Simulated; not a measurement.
# Li (P6_3/mmc): notebook

The runs below take Li through relaxation of cell and atoms, with PBEsol.

Program: an electronic-structure code. These are calculated values, not measurements. Logs are shortened: lines on timing, memory, paths and dates and some standing lists are left out, and cuts for length are marked.

### Step 1. The structure

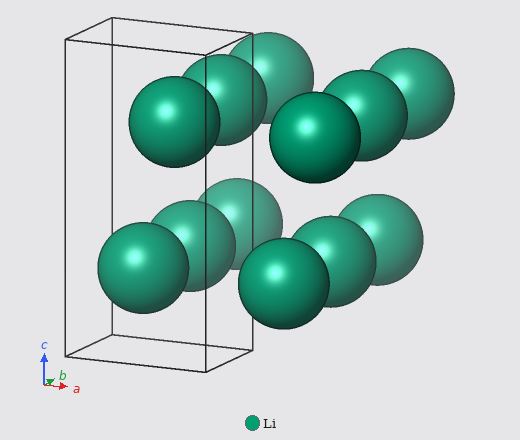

The structure, seen slightly off an axis (lithium teal).

This isn't the form of Li at room conditions, which is bcc.

### Step 2. Relaxation of cell and atoms, PBEsol, target pressure 20 GPa, at which the enthalpy is minimised

The input, input.yaml:

```yaml
crystal:
  lattice:
    - [3.111, 0.0, 0.0]
    - [-1.5555, 2.6942050312, 0.0]
    - [0.0, 0.0, 5.093]
  atoms:
    - { symbol: Li, position: [0.6666666667, 0.3333333333, 0.75] }
    - { symbol: Li, position: [0.3333333333, 0.6666666667, 0.25] }
hamiltonian:
  xc: pbesol
  pseudopotentials: { kind: paw }
kpoints:
  mp_grid: { grid: [10, 10, 5] }
scf:
  occupations: { method: fermi_dirac, width: 0.05 }
output:
  forces: true
  stress: true
  eigenvalues: true
relax:
  f_tol: 0.01
  max_steps: 40
  cell: { stress_tol: 0.05, p_target: 20.0 }
```

Potentials or basis: built-in PAW.

The run is started by

```console
$ dft run input.yaml --threads 2 --pin off --max-ram 5632MiB --backend cpu --events-out ev --progress --plain --runs-dir out
```

Output:

```text
Warning: RAYON_NUM_THREADS=2 ignored (pool sized by the plan → 2); use --threads N
Engine: dft, x86_64-unknown-linux-gnu
Pseudopotentials: kind: paw
Pseudopotential: Li, paw, valence charge 3, recommended cutoff 420 eV (normal), Li.paw
Functional definition: PBEsol
  exchange = pbesol_x
  correlation = pbesol_c
Crystal: 2 atoms, lattice volume = 42.688 Å³
Basis set: ecut = 420 eV, 833 PW (Γ), exchange–correlation on 48×48×72 points (8 copies of the dense FFT grid, shifted against one another)
Bands: 7, of which v1, the nominal top of the filled ones, is band 3 counted from 1 (2 counted from 0)
Symmetry: 24 space group operations
Space group: P63/mmc (ITA 194), of the structure as read, at distance tolerance 3.5e-5 Å
k-points: 42 of 500
Non-local potential: Li, projectors of the file, l = 0: 3, l = 1: 2, l = 2: 1
PAW form: soft (Blöchl's): semilocal exchange-correlation on the pseudo side does not see the compensation charge
PAW one-centre angular grid: Li, 110 points (default); XC on 64 Gauss nodes
Initial density: superposition of atomic densities (neutral atoms: chi_scale 0, normalization atom), corrected by the library's trained network
Initial wavefunctions: pseudopotential atomic-orbital guess
Functional: x = pbesol(κ = 0.804, μ = 0.12345679012345678), c = pbesol(β = 0.046)
SCF iter   1: F=—  HF=-405.998442 eV  |F-HF|=—  |Δ(HF+E_count)|=         —  Δρ=1.48e-3  dr2=3.59e-4  ethr=1.77e-3  ⟨swp⟩=4.0  Hψ=1980  notcnv=0
preconditioner: auto → none  [metal: Δε(μ)=0.024 eV  Ē_g=6.182 eV  σ=0.050 eV  W_gap=0.12  n_scr=2 (ndim 8)  ℏωp=8.0 eV  f_vac=0.000  D(μ)=0.88/eV (n_scr^D=2)  sad-step TF]
SCF iter   2: F=—  HF=-405.997366 eV  |F-HF|=—  |Δ(HF+E_count)|=   1.08e-3  Δρ=6.83e-4  dr2=1.00e-4  ethr=5.98e-6  ⟨swp⟩=2.3  Hψ=744  notcnv=0
SCF iter   3: F=—  HF=-405.997159 eV  |F-HF|=—  |Δ(HF+E_count)|=   2.07e-4  Δρ=5.53e-5  dr2=1.96e-6  ethr=1.67e-6  ⟨swp⟩=2.1  Hψ=409  notcnv=0
SCF iter   4: F=—  HF=-405.997153 eV  |F-HF|=—  |Δ(HF+E_count)|=   5.60e-6  Δρ=3.53e-6  dr2=1.87e-9  ethr=3.27e-8  ⟨swp⟩=1.4  Hψ=338  notcnv=0
iter 5 did not close the SCF: its close was put off for the readings that it lacked (scf_convergence_deferred on its scf_iter line)
SCF iter   5: F=-405.997153 eV  HF=-405.997153 eV  |F-HF|=1.02e-11  |Δ(HF+E_count)|=   5.09e-9  Δρ=2.05e-7  dr2=1.82e-11  ethr=3.11e-11  ⟨swp⟩=2.0  Hψ=427  notcnv=0
SCF iter   6: F=-405.997153 eV  HF=-405.997153 eV  |F-HF|=1.14e-13  |Δ(HF+E_count)|=  1.16e-11  Δρ=2.69e-9  dr2=1.72e-15  ethr=1.00e-12  ⟨swp⟩=1.0  Hψ=714  notcnv=0
SCF 1 converged in 6 iterations: F = -405.997153 eV  dr2 = 1.72e-15
relax step   1: F+E_penalty+E_count = -405.99715343 eV  Δ(F+E_penalty+E_count) = +0.000e0 eV  max|allowed force component| = 9.252e-18 eV/Å  Δτ_max = 0.0000 Å  P = -0.693 GPa  Ω = 42.688 Å³  (6 SCF iters, dr2 threshold 1.00e-7 eV, accepted)
Crystal: 2 atoms, lattice volume = 36.781 Å³
Basis set: ecut = 420 eV, 701 PW (Γ), exchange–correlation on 48×48×72 points (8 copies of the dense FFT grid, shifted against one another)
Initial density: handed on by an earlier stage of this run
Initial wavefunctions: those handed on with the density
iter 1 solved again at ethr=7.40e-6 eV; its pass at ethr=3.10e-3 eV (dr2=4.44e-4 eV) is discarded
SCF iter   1: F=—  HF=-405.987685 eV  |F-HF|=—  |Δ(HF+E_count)|=         —  Δρ=1.01e-3  dr2=4.45e-4  ethr=7.40e-6  ⟨swp⟩=1.0  Hψ=2884  notcnv=0
preconditioner: auto → none  [metal: Δε(μ)=0.054 eV  Ē_g=6.769 eV  σ=0.050 eV  W_gap=0.25  n_scr=2 (ndim 8)  ℏωp=8.7 eV  f_vac=0.000  D(μ)=0.78/eV (n_scr^D=2)]
SCF iter   2: F=—  HF=-405.987204 eV  |F-HF|=—  |Δ(HF+E_count)|=   4.81e-4  Δρ=4.92e-4  dr2=1.06e-4  ethr=7.40e-6  ⟨swp⟩=1.0  Hψ=294  notcnv=0
SCF iter   3: F=—  HF=-405.987080 eV  |F-HF|=—  |Δ(HF+E_count)|=   1.24e-4  Δρ=1.89e-5  dr2=3.70e-8  ethr=1.77e-6  ⟨swp⟩=2.0  Hψ=378  notcnv=0
SCF iter   4: F=-405.987080 eV  HF=-405.987080 eV  |F-HF|=7.12e-10  |Δ(HF+E_count)|=   7.40e-8  Δρ=1.80e-6  dr2=3.55e-10  ethr=6.16e-10  ⟨swp⟩=3.0  Hψ=733  notcnv=0
SCF 2 converged in 4 iterations: F = -405.987080 eV  dr2 = 3.55e-10
relax step   2: F+E_penalty+E_count = -405.98707961 eV  Δ(F+E_penalty+E_count) = +1.007e-2 eV  max|allowed force component| = 1.735e-17 eV/Å  Δτ_max = 0.0000 Å  P = +1.477 GPa  Ω = 36.781 Å³  energy of the carried Pulay correction = +1.255e-4 eV  (4 SCF iters, dr2 threshold 2.00e-7 eV, accepted)
Crystal: 2 atoms, lattice volume = 31.584 Å³
[... 11 lines left out ...]
iter 1 solved again at ethr=2.35e-5 eV; its pass at ethr=3.10e-3 eV (dr2=1.41e-3 eV) is discarded
SCF iter   1: F=—  HF=-405.646701 eV  |F-HF|=—  |Δ(HF+E_count)|=         —  Δρ=2.26e-3  dr2=1.41e-3  ethr=2.35e-5  ⟨swp⟩=1.0  Hψ=2881  notcnv=0
preconditioner: auto → none  [metal: Δε(μ)=0.093 eV  Ē_g=8.204 eV  σ=0.050 eV  W_gap=0.43  n_scr=2 (ndim 8)  ℏωp=10.2 eV  f_vac=0.000  D(μ)=0.57/eV (n_scr^D=2)]
SCF iter   2: F=—  HF=-405.645970 eV  |F-HF|=—  |Δ(HF+E_count)|=   7.31e-4  Δρ=1.12e-3  dr2=3.39e-4  ethr=2.35e-5  ⟨swp⟩=1.0  Hψ=294  notcnv=0
[... 19 lines left out ...]
SCF iter   1: F=—  HF=-405.287965 eV  |F-HF|=—  |Δ(HF+E_count)|=         —  Δρ=4.64e-4  dr2=4.63e-5  ethr=7.62e-7  ⟨swp⟩=2.4  Hψ=2743  notcnv=0
preconditioner: auto → none  [insulator: Δε(μ)=0.175 eV  Ē_g=8.968 eV  σ=0.050 eV  W_gap=0.61  n_scr=2 (ndim 8)  ℏωp=11.0 eV  f_vac=0.000  D(μ)=0.43/eV (n_scr^D=2)  ε∞_Penn≈2.5]
SCF iter   2: F=—  HF=-405.287958 eV  |F-HF|=—  |Δ(HF+E_count)|=   7.25e-6  Δρ=2.30e-4  dr2=1.11e-5  ethr=7.62e-7  ⟨swp⟩=1.0  Hψ=294  notcnv=0
SCF iter   3: F=-405.287956 eV  HF=-405.287956 eV  |F-HF|=6.51e-9  |Δ(HF+E_count)|=   1.26e-6  Δρ=6.81e-6  dr2=2.66e-9  ethr=3.33e-9  ⟨swp⟩=2.5  Hψ=951  notcnv=0
SCF 6 converged in 3 iterations: F = -405.287956 eV  dr2 = 2.66e-9
relax step   6: F+E_penalty+E_count = -405.28795634 eV  Δ(F+E_penalty+E_count) = -6.783e-2 eV  max|allowed force component| = 7.170e-17 eV/Å  Δτ_max = 0.0000 Å  P = +19.953 GPa  Ω = 22.871 Å³  energy of the carried Pulay correction = +6.202e-4 eV  (3 SCF iters, dr2 threshold 2.00e-7 eV, accepted)
Crystal: 2 atoms, lattice volume = 22.856 Å³
iter 1 solved again at ethr=4.88e-9 eV; its pass at ethr=3.10e-3 eV (dr2=2.93e-7 eV) is discarded
SCF iter   1: F=—  HF=-405.286100 eV  |F-HF|=—  |Δ(HF+E_count)|=         —  Δρ=3.51e-5  dr2=2.68e-7  ethr=4.88e-9  ⟨swp⟩=2.0  Hψ=2653  notcnv=0
preconditioner: auto → none  [insulator: Δε(μ)=0.186 eV  Ē_g=8.972 eV  σ=0.050 eV  W_gap=0.65  n_scr=2 (ndim 8)  ℏωp=11.0 eV  f_vac=0.000  D(μ)=0.43/eV (n_scr^D=2)  ε∞_Penn≈2.5]
SCF iter   2: F=—  HF=-405.286100 eV  |F-HF|=—  |Δ(HF+E_count)|=   3.83e-7  Δρ=1.79e-5  dr2=7.01e-8  ethr=4.46e-9  ⟨swp⟩=1.0  Hψ=294  notcnv=0
SCF iter   3: F=-405.286100 eV  HF=-405.286100 eV  |F-HF|=3.41e-13  |Δ(HF+E_count)|=   5.95e-9  Δρ=1.48e-7  dr2=2.09e-12  ethr=4.01e-10  ⟨swp⟩=3.0  Hψ=679  notcnv=0
SCF 7 converged in 3 iterations: F = -405.286100 eV  dr2 = 2.09e-12
relax step   7: F+E_penalty+E_count = -405.28610007 eV  Δ(F+E_penalty+E_count) = +1.856e-3 eV  max|allowed force component| = 6.245e-17 eV/Å  Δτ_max = 0.0000 Å  P = +19.996 GPa  Ω = 22.856 Å³  energy of the carried Pulay correction = +6.210e-4 eV  (3 SCF iters, dr2 threshold 2.40e-8 eV, accepted)
Basis set: ecut = 420 eV, 451 PW (Γ), exchange–correlation on 36×36×60 points (8 copies of the dense FFT grid, shifted against one another)
Initial wavefunctions: pseudopotential atomic-orbital guess (no wavefunctions were taken with the density)
iter 1 solved again at ethr=9.63e-9 eV; its pass at ethr=3.10e-3 eV (dr2=5.78e-7 eV) is discarded
SCF iter   1: F=—  HF=-405.285528 eV  |F-HF|=—  |Δ(HF+E_count)|=         —  Δρ=1.29e-4  dr2=5.97e-7  ethr=9.63e-9  ⟨swp⟩=2.6  Hψ=2894  notcnv=0
SCF iter   2: F=—  HF=-405.285527 eV  |F-HF|=—  |Δ(HF+E_count)|=   7.30e-7  Δρ=6.79e-5  dr2=1.77e-7  ethr=9.63e-9  ⟨swp⟩=2.3  Hψ=424  notcnv=0
SCF iter   3: F=—  HF=-405.285528 eV  |F-HF|=—  |Δ(HF+E_count)|=   4.97e-7  Δρ=4.34e-6  dr2=9.33e-10  ethr=2.95e-9  ⟨swp⟩=2.0  Hψ=421  notcnv=0
SCF iter   4: F=-405.285528 eV  HF=-405.285528 eV  |F-HF|=1.71e-12  |Δ(HF+E_count)|=   1.89e-9  Δρ=1.59e-7  dr2=2.73e-12  ethr=1.00e-12  ⟨swp⟩=2.8  Hψ=1025  notcnv=0
SCF 8 converged in 4 iterations: F = -405.285528 eV  dr2 = 2.73e-12
relax step   8: F+E_penalty+E_count = -405.28552785 eV  Δ(F+E_penalty+E_count) = +5.722e-4 eV  max|allowed force component| = 6.708e-17 eV/Å  Δτ_max = 0.0000 Å  P = +19.988 GPa  Ω = 22.856 Å³  stress off target by 3.96e-2 GPa  SCF on the basis re-selected at this cell (its energy is not comparable with the rows above)  (4 SCF iters)
basis re-selected at this cell: Δ(F+E_penalty+E_count) = +5.722e-4 eV, ΔP = -0.009 GPa vs the last step (what re-selecting the basis moved, of the pressure what is left beyond the Pulay correction that the steps carried, after the strain that the cell walked since its last selection, with what the two solves' SCF thresholds leave and, on support functions, any second-order correction that the steps lacked; it is no measure of the basis error at this ecutwfc). The dense FFT grid was sized anew with the basis: this SCF ran on 18×18×30 points, the steps before it on 24×24×36, so part of this shift can come from that change (see relax.cell in the input reference). This SCF's stress stands 3.96e-2 GPa from its target on what of the cell is left free (relax.cell.stress_tol is 5.00e-2 GPa) and its largest allowed force component is 6.71e-17 eV/Å (relax.f_tol is 1.00e-2 eV/Å): within both
SCF converged after 4 iterations
Free energy (F): -405.285528 eV
Harris-Foulkes:  -405.285528 eV  (|F-HF|=1.71e-12)
Internal energy: -405.281710 eV  (E = F + TS)
E sigma→0 (E₀):  -405.283619 eV
Entropy (-TS):   -0.003818 eV (-1.909 meV/atom)
Fermi energy:    3.343903 eV
--- Per-component energies (eV) ---
  E_band       = -163.128689
  E_kinetic    = 47.483210
  E_local      = -226.074891  (includes V_loc(G=0)·N_el)
  E_nonlocal   = -65.671100
  E_hartree    = 66.344451
  E_xc         = -21.880885
  E_vxc        = -28.416662  (∫ρ·V_xc dr)
  E_paw        = -39.308704  (= ΣΔE_a)
  E_vpaw       = -23.138168  (= ΣTr[D̂ρ^β])
  E_aug_tail   = 0.000025  (compensation charges beyond the density's cutoff)
  E_ewald      = -166.173815
  E_smearing   = -0.003818  (= −TS)
  E_closure    = -0.000000  (closes the sum)
  Σ components = -405.285528   (vs F -405.285528, Δ=0.00e0)
--- Forces (eV/Å), atoms counted from 1 ---
  atom   1  Li     0.00000000     0.00000000     0.00000000
  atom   2  Li    -0.00000000    -0.00000000    -0.00000000
  max |Σ_I F_I| component: 1.39e-17 eV/Å
--- Stress (GPa, compression-positive) ---
       19.961456       0.000000       0.000000
       -0.000000      19.961456      -0.000000
        0.000000      -0.000000      20.039613
  P = ⅓ Tr σ = 19.9875 GPa (199.875 kbar)
--- Band table (eV; the first three rows and the last of 42) ---
  k-point 0: bands = ["-41.8229", "-41.6720", "-0.6912", "2.9906", "8.7734", "21.9693", "21.9693"]
  k-point 1: bands = ["-41.8086", "-41.6865", "-0.4976", "2.2646", "10.1523", "21.8164", "22.2362"]
  k-point 2: bands = ["-41.7710", "-41.7243", "0.0873", "1.0543", "13.2882", "17.3364", "22.9569"]
  k-point 41: bands = ["-41.6388", "-41.6332", "5.2016", "5.9813", "7.4583", "8.5655", "13.5050"]
--- Relaxed structure (7 steps of the walk, 7 accepted, 1 SCFs on fresh bases) ---
  F+E_penalty+E_count = -405.28552785 eV   max|allowed force component| = 6.708e-17 eV/Å   (the final SCF, on the basis selected at the relaxed cell)
  cell:  # Å, volume = 22.8556 Å³
    - [2.524976975903308, 2.1292247355784874e-34, 0.0]
    - [-1.262488487951654, 2.1866942051030738, 0.0]
    - [0.0, 0.0, 4.139485713354702]
  atoms:
    - { symbol: Li, position: [0.6666666666666666, 0.33333333333333337, 0.7500000000000001] }
    - { symbol: Li, position: [0.33333333333333337, 0.6666666666666667, 0.25000000000000006] }
```

Wall time 1.8 s (2 threads of Intel Xeon 6975P-C (Granite Rapids), shared host); peak memory 0.32 GiB.

What came out:

```yaml
Free_energy: -405.2855 eV
Relaxed_volume: 11.43 Å³/atom
Relaxed_cell: a = 2.525 Å, b = 2.525 Å, c = 4.139 Å, α = 90.00°, β = 90.00°, γ = 120.00°
Space_group_after_relaxing_to_0.05_Å: P6_3/mmc (No. 194)
Energy_change_on_relaxing_the_enthalpy_is_what_falls: +355.8 meV/atom
Ionic_steps: 8
Pressure_after_relaxing: 20.0 GPa
Band_gap_on_the_k_mesh: none (metal or under the smearing width)
```

Step by step:
```tsv
step	energy change (eV)	largest force (eV/Å)	volume (Å³)
1	0.0000	0.0000	42.69
2	0.0101	0.0000	36.78
3	0.1095	0.0000	31.58
4	0.3513	0.0000	26.64
5	0.7770	0.0000	22.35
6	0.7092	0.0000	22.87
7	0.7111	0.0000	22.86
8	0.7116	0.0000	22.86
```

Final structure:
```yaml
crystal:
  lattice:
    - [2.52498, 0.00000, 0.00000]
    - [-1.26249, 2.18669, 0.00000]
    - [0.00000, 0.00000, 4.13949]
  atoms:
    - { symbol: Li, position: [0.66667, 0.33333, 0.75000] }
    - { symbol: Li, position: [0.33333, 0.66667, 0.25000] }
```

Levels at points of the mesh, in eV from the Fermi level:
```csv
k point,band 1,band 2,band 3,band 4,band 5,band 6
"(0.00, 0.00, 0.00)",-45.17,-45.02,-4.04,-0.35,5.43,18.63
"(0.00, -0.50, 0.00)",-45.01,-44.97,-0.27,1.92,6.69,8.17
```

Caveat: the volume moved by over 15 % within the run, which can make the end points rough; the plane-wave basis is chosen anew once the cell has moved, so the energies of steps on either side of that aren't comparable.

### Step 3. Relaxation of cell and atoms, PBEsol, target pressure 30 GPa, at which the enthalpy is minimised

Changes to input.yaml since step 2:

```diff
@@ -19,2 +19,6 @@
   eigenvalues: true
+  write_density: true
+  write_potential: true
+  elf: true
+  volumetric_format: npy
 relax:
@@ -22,2 +26,2 @@
   max_steps: 40
-  cell: { stress_tol: 0.05, p_target: 20.0 }
+  cell: { stress_tol: 0.05, p_target: 30.0 }
```

Potentials or basis: built-in PAW.

The run is started by

```console
$ dft run input.yaml --threads 2 --pin off --max-ram 5632MiB --backend cpu --events-out ev --progress --plain --runs-dir out
```

Wall time 1.9 s (2 threads of Intel Xeon 6975P-C (Granite Rapids), shared host); peak memory 0.35 GiB.

Results (log left out):

```
Free energy                                            : -404.8755 eV
Relaxed volume                                         : 10.09 Å³/atom
Relaxed cell                                           : a = 2.419 Å, b = 2.419 Å, c = 3.983 Å, α = 90.00°, β = 90.00°, γ = 120.00°
Space group after relaxing (to 0.05 Å)                 : P6_3/mmc (No. 194)
Energy change on relaxing (the enthalpy is what falls) : +560.8 meV/atom
Ionic steps                                            : 8
Pressure after relaxing                                : 30.0 GPa
Band gap on the k mesh                                 : none (metal or under the smearing width)
```

The path:
```csv
step,energy change (eV),largest force (eV/Å),volume (Å³)
1,0.0000,0.0000,42.69
2,0.0102,0.0000,36.77
3,0.1142,0.0000,31.44
4,0.3493,0.0000,26.66
5,0.7727,0.0000,22.38
6,1.2064,0.0000,19.75
7,1.1212,0.0000,20.19
8,1.1217,0.0000,20.19
```

Final structure:
```
Li
1.0
     2.41935    0.00000    0.00000
    -1.20967    2.09522    0.00000
     0.00000    0.00000    3.98277
Li
2
Direct
  0.66667 0.33333 0.75000
  0.33333 0.66667 0.25000
```

Levels at points of the mesh, in eV from the Fermi level:
| k point | band 1 | band 2 | band 3 | band 4 | band 5 | band 6 | band 7 |
| --- | --- | --- | --- | --- | --- | --- | --- |
| (0.00, 0.00, 0.00) | -45.08 | -44.86 | -4.00 | -0.47 | 6.18 | 20.37 | 20.37 |
| (0.00, -0.50, 0.00) | -44.85 | -44.78 | -0.29 | 2.20 | 7.23 | 8.79 | 10.98 |

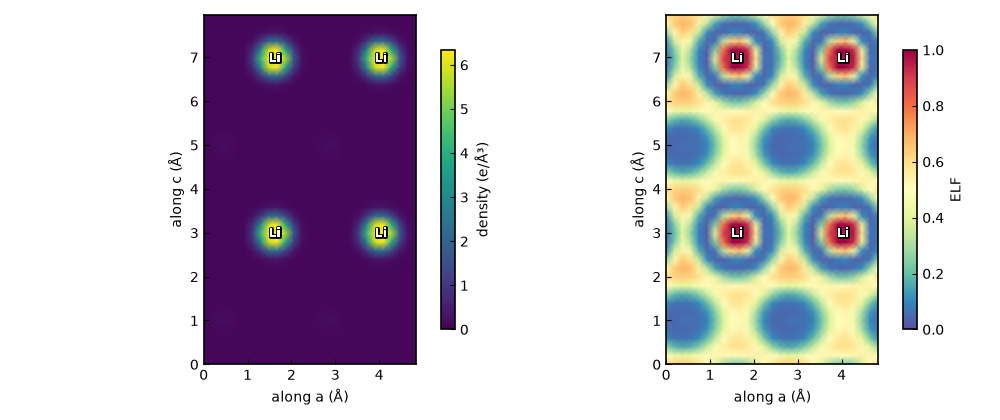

Density (left) and ELF (right) in the ac plane at y = 0.333 (fractional), which holds Li. Only atoms in the plane are labelled; the density scale stops at 6.34 e/Å³. Both are smooth pseudo-fields of the valence electrons: close to the nuclei they are not physical.

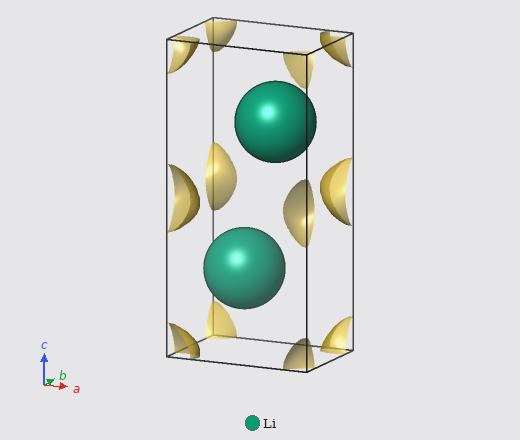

Surface of ELF = 0.80, just under the lower of the main maxima, in one cell; it is cut at the cell's faces.

Maxima of ELF: 0.86 between the atoms, 1.7 Å from Li.

Caveat: the volume moved by over 15 % within the run, which can make the end points rough; the plane-wave basis is chosen anew once the cell has moved, so the energies of steps on either side of that aren't comparable.
